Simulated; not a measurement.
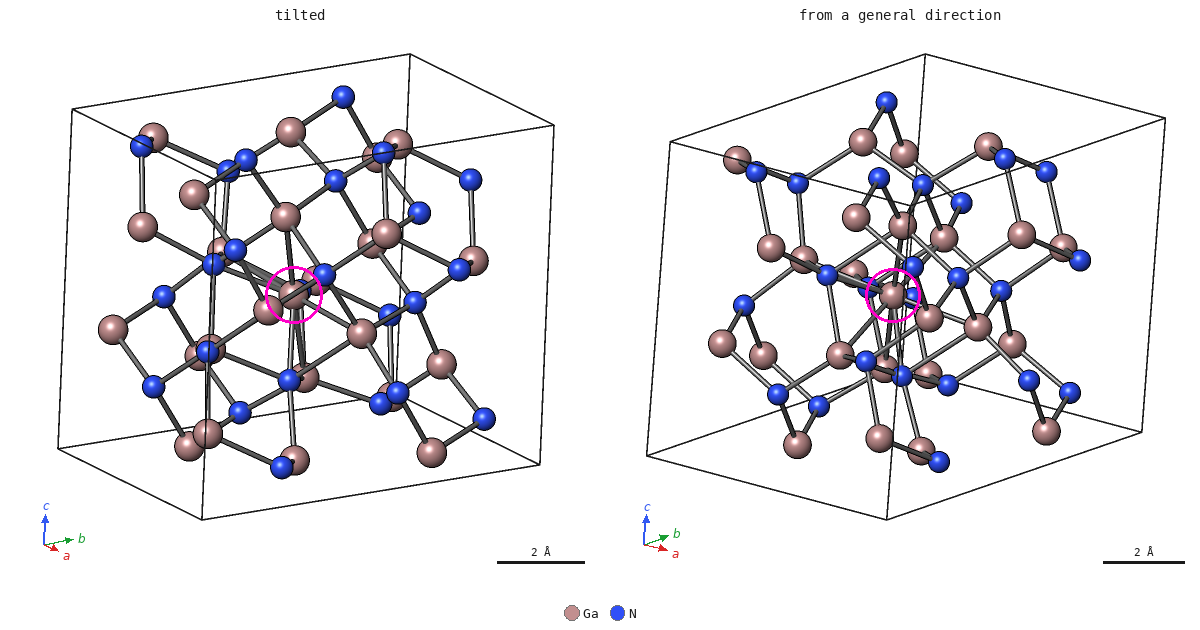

Ball-and-stick representation of a periodic structure, projected slightly off an axis and from a general direction. One supercell is framed, with atoms on its boundary repeated. The host is GaN, in a cell of 48 sites, and the cell is neutral. A ring marks the defect's site.

**What defect is present?**

An interstitial gallium atom. It is bonded to six Ga and three N (about 2.4 to 2.5 Å to Ga, 2.0 Å to N).

Method: DFT PBE, scalar-relativistic, plane waves, PAW; a 420 eV plane-wave basis, a 2×2×2 sampling of the Brillouin zone, Gaussian smearing of 0.01 eV, collinear spins.

**Does a spin moment come with the defect?**

Yes, a net moment of 0.5 μB per cell in this solution, though bands are partly filled on the k-mesh, so it needn't be a moment of the defect.

The atoms were relaxed in the host's cell with DFT PBE, scalar-relativistic, plane waves, PAW.

Timing: the PBE relaxation behind this (49 atoms in its input) took 3.6 min (wall time) on 4 threads (processor not recorded). Launch command: `dft run input.yaml --threads 4 --pin off --max-ram 6144MiB --backend cpu --events-out ev --progress --plain --runs-dir out`. The program was a development build.
